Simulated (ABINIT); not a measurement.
## Optical-spectrum calculation, with input and output: PdPt (part 2 of 2)

PdPt (R-3m, 2 atoms in the cell); Kohn-Sham DFT of a periodic cell, LDA, PseudoDojo NC SR LDA v0.4.1 standard, no spin polarisation (ABINIT 10.8.3); cutoff 952.4 eV, 18×18×18 k-mesh, fermi-dirac of 0.136 eV. The structure derives from a Materials Project entry.

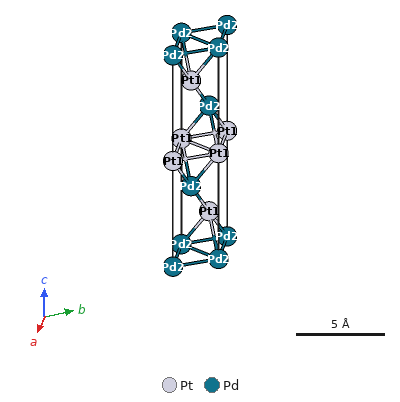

Figure 1. The structure as given in the input (ball-and-stick view of the cell 3 times as large as that of the calculation, set on its symmetry axes, seen at an oblique angle; atoms are numbered from 1 in the order of the input). An atom can appear more than once, as a periodic image.

## Log, continued
```
 cartesian forces (hartree/bohr) at end:
    1     -0.00000000000000    -0.00000000000000    -0.00000000000000
    2     -0.00000000000000    -0.00000000000000    -0.00000000000000
 frms,max,avg= 0.0000000E+00 0.0000000E+00   0.000E+00  0.000E+00  0.000E+00 h/b

 cartesian forces (eV/Angstrom) at end:
    1     -0.00000000000000    -0.00000000000000    -0.00000000000000
    2     -0.00000000000000    -0.00000000000000    -0.00000000000000
 frms,max,avg= 0.0000000E+00 0.0000000E+00   0.000E+00  0.000E+00  0.000E+00 e/A
 length scales=  9.131245444000  9.131245444000  9.131245444000 bohr
              =  4.832046992849  4.832046992849  4.832046992849 angstroms
 Fermi (or HOMO) energy (hartree) =   0.51235   Average Vxc (hartree)=  -0.53064
 Eigenvalues (hartree) for nkpt= 580  k points:
 kpt#   1, nband= 22, wtk=  0.00017, kpt=  0.0000  0.0000  0.0000 (reduced coord)
  -3.11082   -2.57735   -1.41952   -1.41591   -1.41591   -1.32199   -1.31394   -1.31394
   0.18224    0.28754    0.38219    0.38219    0.39106    0.40004    0.40004    0.46036
   0.46036    0.51157    0.51157    0.51750    0.74450    1.06751
      occupation numbers for kpt#   1
   2.00000    2.00000    2.00000    2.00000    2.00000    2.00000    2.00000    2.00000
   2.00000    2.00000    2.00000    2.00000    2.00000    2.00000    2.00000    1.99994
   1.99994    1.07801    1.07801    0.52577    0.00000    0.00000
 prteigrs : prtvol=0 or 1, do not print more k-points.

--- !EnergyTerms
iteration_state     : {dtset: 1, }
comment             : Components of total free energy in Hartree
kinetic             :  8.26787931436615E+01
hartree             :  4.52155343091865E+01
xc                  : -4.41531203149324E+01
Ewald energy        : -2.00275702152710E+02
psp_core            :  9.31813508994925E+00
local_psp           : -1.67179914410494E+02
non_local_psp       :  8.75075195794071E+00
internal            : -2.65645522377399E+02
'-kT*entropy'       : -7.17573123339914E-03
total_energy        : -2.65652698108632E+02
total_energy_eV     : -7.22877817552098E+03
band_energy         : -1.98487630263123E+01
...

 Cartesian components of stress tensor (hartree/bohr^3)
  sigma(1 1)=  4.61802236E-04  sigma(3 2)=  0.00000000E+00
  sigma(2 2)=  4.61802233E-04  sigma(3 1)=  0.00000000E+00
  sigma(3 3)=  4.75213800E-04  sigma(2 1)=  0.00000000E+00

-Cartesian components of stress tensor (GPa)         [Pressure= -1.3718E+01 GPa]
- sigma(1 1)=  1.35866909E+01  sigma(3 2)=  0.00000000E+00
- sigma(2 2)=  1.35866908E+01  sigma(3 1)=  0.00000000E+00
- sigma(3 3)=  1.39812727E+01  sigma(2 1)=  0.00000000E+00

================================================================================
== DATASET  2 ==================================================================

--- !DatasetInfo
iteration_state: {dtset: 2, }
dimensions: {natom: 2, nkpt: 580, mband: 30, nsppol: 1, nspinor: 1, nspden: 1, mpw: 2037, }
cutoff_energies: {ecut:  35.0, pawecutdg:  -1.0, }
electrons: {nelect:   3.60000000E+01, charge:   0.00000000E+00, occopt:   3.00000000E+00, tsmear:   4.99791000E-03, }
meta: {optdriver: 0, ionmov: 0, optcell: 0, iscf: -3, paral_kgb: 0, }
...

 mkfilename : getden/=0, take file _DEN from output of DATASET   1.

 Exchange-correlation functional for the present dataset will be:
  LDA: Perdew-Wang 92 LSD fit to Ceperley-Alder data - ixc=7
  J.P.Perdew and Y.Wang, PRB 45, 13244 (1992)

 Real(R)+Recip(G) space primitive vectors, cartesian coordinates (Bohr,Bohr^-1):
 R(1)=  2.6142496  1.5093377  8.6178444  G(1)=  0.1912595  0.1104237  0.0386794
 R(2)= -2.6142496  1.5093377  8.6178444  G(2)= -0.1912595  0.1104237  0.0386794
 R(3)=  0.0000000 -3.0186754  8.6178444  G(3)=  0.0000000 -0.2208474  0.0386794
 Unit cell volume ucvol=  2.0402499E+02 bohr^3
 Angles (23,13,12)=  3.32728025E+01  3.32728025E+01  3.32728025E+01 degrees

 getcut: wavevector=  0.0000  0.0000  0.0000  ngfft=  50  50  50
         ecut(hartree)=     35.000   => boxcut(ratio)=   2.05616
--------------------------------------------------------------------------------

================================================================================

--- !BeginCycle
iteration_state: {dtset: 2, }
solver: {iscf: -3, nstep: 120, nline: 4, wfoptalg: 0, }
tolerances: {tolwfr: 1.00E-12, }
...

     iter   Etot(hartree)      deltaE(h)  residm     vres2
 Non-SCF case, kpt    1 (  0.00000  0.00000  0.00000), residuals and eigenvalues=
  2.96E-13  2.77E-13  3.46E-13  4.07E-13  2.18E-13  1.70E-13  5.55E-13  2.64E-13
  3.10E-13  2.60E-13  6.30E-13  4.71E-13  2.83E-13  4.84E-13  8.44E-13  2.20E-13
  3.66E-13  6.03E-13  6.95E-13  8.51E-13  3.64E-13  1.70E-13  3.67E-13  3.95E-13
  4.00E-13  5.36E-13  5.58E-13  9.42E-13  1.38E-06  7.73E-06
 -3.1108E+00 -2.5773E+00 -1.4195E+00 -1.4159E+00 -1.4159E+00 -1.3220E+00
 -1.3139E+00 -1.3139E+00  1.8224E-01  2.8754E-01  3.8219E-01  3.8219E-01
  3.9106E-01  4.0004E-01  4.0004E-01  4.6036E-01  4.6036E-01  5.1157E-01
  5.1157E-01  5.1750E-01  7.4450E-01  1.0675E+00  1.1082E+00  1.2447E+00
  1.2447E+00  1.2704E+00  1.2768E+00  1.2768E+00  1.4671E+00  1.5192E+00
 prteigrs : prtvol=0 or 1, do not print more k-points.

--- !ResultsGS
iteration_state: {dtset: 2, }
comment   : Summary of ground state results
lattice_vectors:
- [  2.6142496,   1.5093377,   8.6178444, ]
- [ -2.6142496,   1.5093377,   8.6178444, ]
- [  0.0000000,  -3.0186754,   8.6178444, ]
lattice_lengths: [   9.13125,    9.13125,    9.13125, ]
lattice_angles: [ 33.273,  33.273,  33.273, ] # degrees, (23, 13, 12)
lattice_volume:   2.0402499E+02
convergence: {deltae:  0.000E+00, res2:  0.000E+00, residm:  9.999E-13, diffor:  0.000E+00, }
etotal    :  -2.65652698E+02
entropy   :   0.00000000E+00
fermie    :   5.12349761E-01
cartesian_stress_tensor: null
pressure_GPa: null
xred      :
- [  5.0000E-01,   5.0000E-01,   5.0000E-01, Pt]
- [  0.0000E+00,   0.0000E+00,   0.0000E+00, Pd]
cartesian_forces: null
force_length_stats: {min: null, max: null, mean: null, }
...

 Integrated electronic density in atomic spheres:
 ------------------------------------------------
 Atom  Sphere_radius  Integrated_density
    1        2.00000         14.45537692
    2        2.00000         15.22821150
================================================================================

 ----iterations are completed or convergence reached----

 Mean square residual over all n,k,spin=   44.576E-14; max=  99.989E-14
 reduced coordinates (array xred) for    2 atoms
       0.500000000000      0.500000000000      0.500000000000
       0.000000000000      0.000000000000      0.000000000000

 cartesian coordinates (angstrom) at end:
    1      0.00000000000000     0.00000000000000     6.84055029762884
    2      0.00000000000000     0.00000000000000     0.00000000000000
 length scales=  9.131245444000  9.131245444000  9.131245444000 bohr
              =  4.832046992849  4.832046992849  4.832046992849 angstroms
 Eigenvalues (hartree) for nkpt= 580  k points:
 kpt#   1, nband= 30, wtk=  0.00017, kpt=  0.0000  0.0000  0.0000 (reduced coord)
  -3.11082   -2.57735   -1.41952   -1.41591   -1.41591   -1.32199   -1.31394   -1.31394
   0.18224    0.28754    0.38219    0.38219    0.39106    0.40004    0.40004    0.46036
   0.46036    0.51157    0.51157    0.51750    0.74450    1.06751    1.10819    1.24469
   1.24469    1.27037    1.27679    1.27679    1.46714    1.51917
      occupation numbers for kpt#   1
   2.00000    2.00000    2.00000    2.00000    2.00000    2.00000    2.00000    2.00000
   2.00000    2.00000    2.00000    2.00000    2.00000    2.00000    2.00000    1.99994
   1.99994    1.07801    1.07801    0.52577    0.00000    0.00000    0.00000    0.00000
   0.00000    0.00000    0.00000    0.00000    0.00000    0.00000
 prteigrs : prtvol=0 or 1, do not print more k-points.

--- !EnergyTerms
iteration_state     : {dtset: 2, }
comment             : Components of total free energy in Hartree
kinetic             :  8.26787928069111E+01
hartree             :  4.52155343091865E+01
xc                  : -4.41531203149324E+01
Ewald energy        : -2.00275702152710E+02
psp_core            :  9.31813508994925E+00
local_psp           : -1.67179914410494E+02
non_local_psp       :  8.75075209965893E+00
internal            : -2.65645522572431E+02
'-kT*entropy'       : -7.17573139048299E-03
total_energy        : -2.65652698303821E+02
...

--- !EnergyTermsDC
iteration_state     : {dtset: 2, }
comment             : '"Double-counting" decomposition of free energy'
band_energy         : -1.98487630417834E+01
Ewald energy        : -2.00275702152710E+02
psp_core            :  9.31813508994925E+00
xc_dc               : -5.48391922726979E+01
internal            : -2.65645522377242E+02
'-kT*entropy'       : -7.17573139048299E-03
total_energy_dc     : -2.65652698108632E+02
...

================================================================================
== DATASET  3 ==================================================================

--- !DatasetInfo
iteration_state: {dtset: 3, }
dimensions: {natom: 2, nkpt: 580, mband: 26, nsppol: 1, nspinor: 1, nspden: 1, mpw: 2037, }
cutoff_energies: {ecut:  35.0, pawecutdg:  -1.0, }
electrons: {nelect:   3.60000000E+01, charge:   0.00000000E+00, occopt:   3.00000000E+00, tsmear:   4.99791000E-03, }
meta: {optdriver: 8, wfk_task: 7, }
...

 mkfilename : getwfk/=0, take file _WFK from output of DATASET   2.

 Exchange-correlation functional for the present dataset will be:
  LDA: Perdew-Wang 92 LSD fit to Ceperley-Alder data - ixc=7
  J.P.Perdew and Y.Wang, PRB 45, 13244 (1992)

--------------------------------------------------------------------------------

 Computation of velocity matrix elements (DDK)

 Parameters extracted from the Abinit header:
    ecut:     35.0
    nkpt:    5832
    mband:   30
    nsppol:  1
    nspinor: 1
    useylm:  0
    inclvkb: 2
    bmin: 1, bmax: 30
    Computing diagonal and off-diagonal matrix elements
    Between band index bmin: 1, bmax: 30

== END DATASET(S) ==============================================================
================================================================================

 -outvars: echo values of variables after computation  --------
            acell      9.1312454440E+00  9.1312454440E+00  9.1312454440E+00 Bohr
           etotal1    -2.6565269811E+02
           etotal2    -2.6565269811E+02
           etotal3     0.0000000000E+00
            fcart1    -0.0000000000E+00 -0.0000000000E+00 -0.0000000000E+00
                      -0.0000000000E+00 -0.0000000000E+00 -0.0000000000E+00
            fcart3     0.0000000000E+00  0.0000000000E+00  0.0000000000E+00
                       0.0000000000E+00  0.0000000000E+00  0.0000000000E+00
            rprim      2.8629715290E-01  1.6529373830E-01  9.4377535480E-01
                      -2.8629715290E-01  1.6529373830E-01  9.4377535480E-01
                       0.0000000000E+00 -3.3058747660E-01  9.4377535480E-01
           strten1     4.6180223587E-04  4.6180223310E-04  4.7521379958E-04
                       0.0000000000E+00  0.0000000000E+00  0.0000000000E+00
           strten3     0.0000000000E+00  0.0000000000E+00  0.0000000000E+00
                       0.0000000000E+00  0.0000000000E+00  0.0000000000E+00
           xangst      0.0000000000E+00  0.0000000000E+00  6.8405502976E+00
                       0.0000000000E+00  0.0000000000E+00  0.0000000000E+00
             xred      5.0000000000E-01  5.0000000000E-01  5.0000000000E-01
                       0.0000000000E+00  0.0000000000E+00  0.0000000000E+00
 Calculation completed.
```

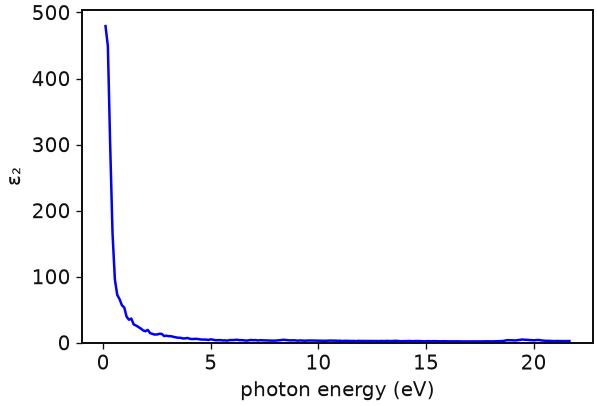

Figure 2. Imaginary part of the dielectric function (first component that the program prints). The highest peak, 479.4, lies at 0.11 eV.

This output came from the following input.

## The input
```
# Datasets
ndtset 3

# Pseudopotentials
pp_dirpath "./"
pseudos "Pt.upf, Pd.upf"

# Structure
acell 9.131245444 9.131245444 9.131245444
rprim
     0.2862971529     0.1652937383     0.9437753548
    -0.2862971529     0.1652937383     0.9437753548
     0.0000000000    -0.3305874766     0.9437753548
ntypat 2
znucl 78 46
natom 2
typat 1 2
xred
            1/2            1/2            1/2
            0.0            0.0            0.0

# Plane-wave basis
ecut 35.0

# k points
ngkpt 18 18 18
nshiftk 1
shiftk 0.0 0.0 0.0
istwfk *1

# Exchange and correlation
ixc 7

# Bands and occupations
occopt 3
tsmear 0.00499791

# SCF cycle
nstep 80

# Output
iomode 3
prteig 0
prtebands 0

# Dataset 1: ground state
nband1 22
tolvrs1 1.0e-12
prtden1 1
prtwf1 0
kptopt1 1

# Dataset 2: empty bands at fixed density
iscf2 -3
getden2 1
nband2 30
nbdbuf2 4
tolwfr2 1.0e-12
nstep2 120
prtden2 0
kptopt2 1

# Dataset 3: wave functions and velocity matrix elements in the full zone
optdriver3 8
wfk_task3 "wfk_optics_fullbz"
getwfk3 2
nband3 26
kptopt3 1
prtevk3 1
inclvkb3 2
```

## File optic.abi
```
&FILES
 ddkfile_1 = 'runo_DS3_1_EVK.nc',
 ddkfile_2 = 'runo_DS3_2_EVK.nc',
 ddkfile_3 = 'runo_DS3_3_EVK.nc',
 wfkfile = 'runo_DS3_WFK.nc'
/
&PARAMETERS
 broadening = 0.001837,
 domega = 0.002,
 maxomega = 0.8,
 scissor = 0.000000,
 tolerance = 0.002
/
&COMPUTATIONS
 num_lin_comp = 2,
 lin_comp = 11,33,
 num_nonlin_comp = 0
/
```

Launch command:
```bash
mpirun --bind-to none -np 4 abinit run.abi > log 2>&1
optic optic.abi > optic.log 2>&1
```

## Results in brief

```tsv
quantity	value
outcome	converged
space group (tolerance 0.01 Å)	R-3m (166)
electrons treated	36
free energy	−7228.7782 eV
Fermi energy	13.942 eV
gap on the k-point mesh	none (metallic)
pressure	−13.72 GPa
largest force (length of the vector)	under 0.001 eV/Å
hardware	4 threads of Arm Neoverse V2, 24 GiB of memory available, shared host
wall time	16 min (CPU time 64 min)
peak memory	9.6 GiB
```

## Remarks

Further notes kept with the run: Slow version without MPI-IO support. Processors send data to master. Points of doubt noted for this run: cutoff too low for stress; no intraband term. Spin–orbit coupling is left out, which matters for Pt. The cell is under a tension of 13.7 GPa at this level, so it is not at its volume of zero pressure.
